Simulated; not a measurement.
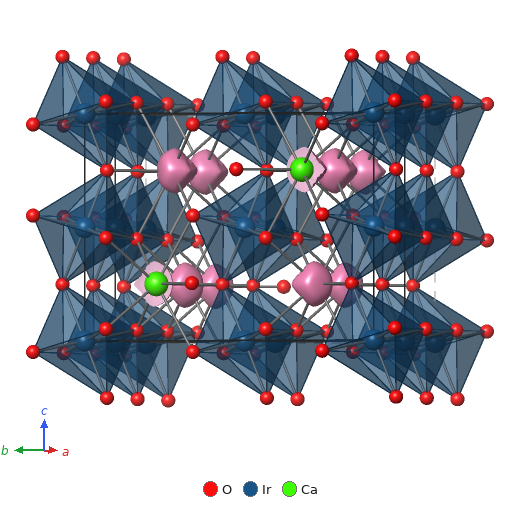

Bond-valence mismatch map for Ca2+ in CaIrO$_{3}$ (Cmcm): the pink surface encloses the points where |V − 2| < 1.2 v.u. (2×1×1 cells, view from a free direction). Pale faces close the region where the drawn box cuts it.

At each point the valence sum V of a Ca2+ ion is computed from the anions within 5 Å (s = exp((R0 − d)/b), R0 fitted to published crystal structures with b = 0.37 Å; R0: Ca2+–O 1.950 Å). Points too close to the other cations are excluded (2.4 Å from Ir). The other Ca2+ ions are ignored. This is an empirical screen for pathways, not an energy calculation.

Source of the atomic positions: the geometry relaxed with the program, DFT, PAW plane waves, r2scan.

```cif
data_structure
_symmetry_space_group_name_H-M 'P 1'
_symmetry_Int_Tables_number 1
_cell_length_a 3.1800
_cell_length_b 9.7308
_cell_length_c 7.2823
_cell_angle_alpha 90.000
_cell_angle_beta 90.000
_cell_angle_gamma 90.000
_cell_volume 225.34
loop_
_atom_site_label
_atom_site_type_symbol
_atom_site_fract_x
_atom_site_fract_y
_atom_site_fract_z
_atom_site_occupancy
O1 O 0.00000 0.62577 0.54968 1
O2 O 0.50000 0.87423 0.04968 1
O3 O 0.50000 0.87423 0.45032 1
O4 O 0.00000 0.62577 0.95032 1
O5 O 0.00000 0.92319 0.75000 1
O6 O 0.50000 0.57681 0.25000 1
Ir1 Ir 0.00000 0.00000 0.50000 1
Ir2 Ir 0.00000 0.00000 0.00000 1
Ca1 Ca 0.50000 0.74874 0.75000 1
Ca2 Ca 0.00000 0.75126 0.25000 1
O7 O 0.50000 0.12577 0.54968 1
O8 O 0.00000 0.37423 0.04968 1
O9 O 0.00000 0.37423 0.45032 1
O10 O 0.50000 0.12577 0.95032 1
O11 O 0.50000 0.42319 0.75000 1
O12 O 0.00000 0.07681 0.25000 1
Ir3 Ir 0.50000 0.50000 0.50000 1
Ir4 Ir 0.50000 0.50000 0.00000 1
Ca3 Ca 0.00000 0.24874 0.75000 1
Ca4 Ca 0.50000 0.25126 0.25000 1
```

Q: How are the low-mismatch regions connected (counting the regions that come within 0.6 Å of a Ca site)?

A: No path at this level: the regions are isolated pockets that do not connect across cells.

Q: At which mismatch do paths open?

A: No path opens below 1.4 v.u. These are grid estimates, good to about 0.1 v.u.

Q: What is the valence sum at the Ca sites themselves?

A: 2.24 v.u., against the formal 2.

Timing: the run behind this (10 atoms in its input) took 2 min (wall time) on 2 threads of Intel Xeon Platinum 8488C (Sapphire Rapids), with a peak memory of 0.94 GiB. Launch command: `dft run input.yaml --threads 2 --pin off --max-ram 2560MiB --backend cpu --events-out ev --progress --plain --runs-dir out`. The host was shared, so the time is rough. The program was a development build.
